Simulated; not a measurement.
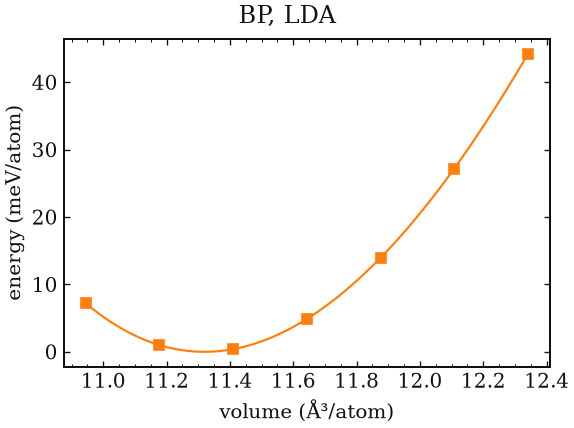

The plot gives the computed energy against volume for BP, space group P6_3mc (No. 186).

Starting cell:
```yaml
crystal:
  lattice:
    - [3.18832, 0.00000, 0.00000]
    - [-1.59416, 2.76116, 0.00000]
    - [0.00000, 0.00000, 5.29007]
  atoms:
    - { symbol: P, position: [0.33333, 0.66667, 0.37459] }
    - { symbol: P, position: [0.66667, 0.33333, 0.87459] }
    - { symbol: B, position: [0.33333, 0.66667, 0.00041] }
    - { symbol: B, position: [0.66667, 0.33333, 0.50041] }
```

How it was computed, with an electronic-structure code: plane-wave DFT, no spin polarisation; energies at scaled volumes of the given cell, shape and fractions fixed, counted from the fit's minimum, third-order Birch-Murnaghan fit. Level: LDA.

- k mesh: 10×10×5
- occupations: Fermi–Dirac
- smearing width: 0.05 eV
- potentials: built-in PAW
- wave cutoff: 420 eV
- density cutoff: 1680 eV

This calculation gives: equilibrium volume 11.32 Å³/atom and bulk modulus 177 GPa.

Now the level changes from LDA to PBEsol. How do these quantities change?

The equilibrium volume rises from 11.32 to 11.54 Å³/atom (+1.9 %) and the bulk modulus falls from 177 to 170 GPa (−4.0 %).

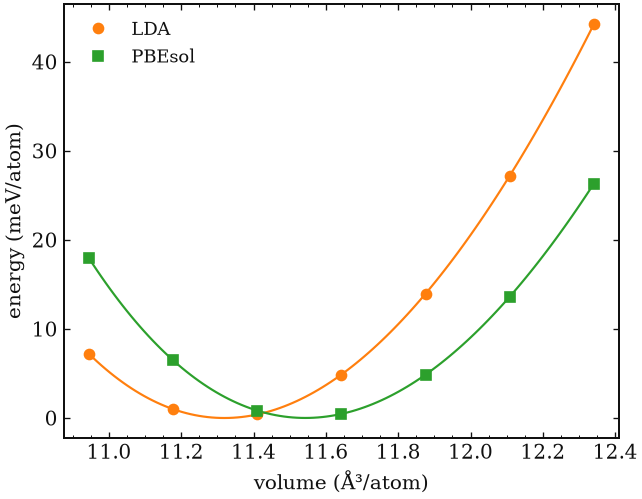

The two results together.

For both, limits of the calculation: the atomic fractions, and in a volume scan the shape, are frozen while scaling, which makes layered, chain and framework solids too stiff.

V0 and the bulk modulus come from third-order Birch–Murnaghan fits.

Wall times with 4 atoms in the input: LDA single point (7 runs), 1.5 to 2.2 s each; PBEsol single point (7 runs), 1.6 to 2.5 s each; LDA equation of state, 11 s; PBEsol equation of state, 14 s. They ran on one thread of Intel Xeon at 2.3 GHz. Each time covers all that its run computed. The hosts were shared with other jobs. The program was a development build.
